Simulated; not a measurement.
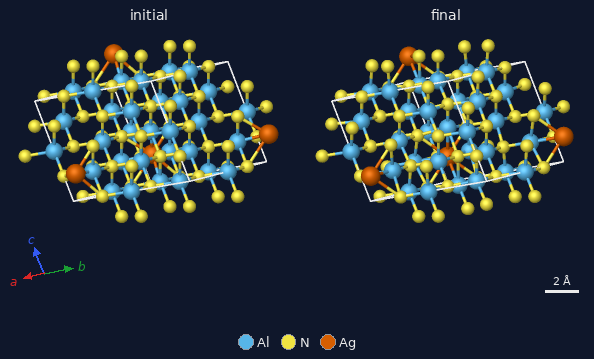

The structure of a defect cell of composition Al16AgN16 (cell charge +1) before (left) and after (right) a relaxation, at one scale.

The picture is a ball-and-stick view of the cell of the calculation (origin shifted), seen from a free direction.

Case: Ag interstitial, charge +1, atoms relaxed. The atoms of the start lie slightly off their symmetric places, so part of the fall in energy undoes that.

Method: DFT PBE, scalar-relativistic, plane waves, PAW. (plane-wave cutoff 420 eV; k-point mesh 2 × 2 × 2; occupations gaussian; smearing width 0.02 eV; mesh shifted by (0.5, 0.5, 0.5); no spin polarisation; atoms relaxed in a fixed cell; force threshold 0.02 eV/Å; at most 60 steps)

What changed between the two?

The largest moves, 0.29 Å, are those of Al atoms. Largest moves by element: Al 0.29 Å, Ag 0.19 Å, N 0.16 Å. The cell stays as it was. Near-neighbour distances that change, for instance: Ag–Al 1.770 → 2.191 Å, Ag–Al 1.844 → 2.191 Å, Ag–N 2.017 → 2.285 Å, Ag–Al 1.981 → 2.191 Å. Among the angles between lasting bonds that change: Al–N–Al 109.5° → 120.6°, N–Al–Ag 75.8° → 65.0°, N–Al–Ag 74.7° → 65.0°. The energy falls by 7.678 eV per cell of the calculation in 4 accepted moves (5 points after the start). Largest force component: 12 eV/Å at the start, 0.0056 eV/Å at the end. 1 step only repeated the SCF at the same geometry. Cost: 32 s on 4 threads of Arm Neoverse V2 (shared host), peak memory 0.99 GiB.

Limits of the set-up: the periodic images lie only 7.6 Å apart, so the values are limited by the cell's size; the cell is charged, on a uniform background, and energies carry no finite-size correction.
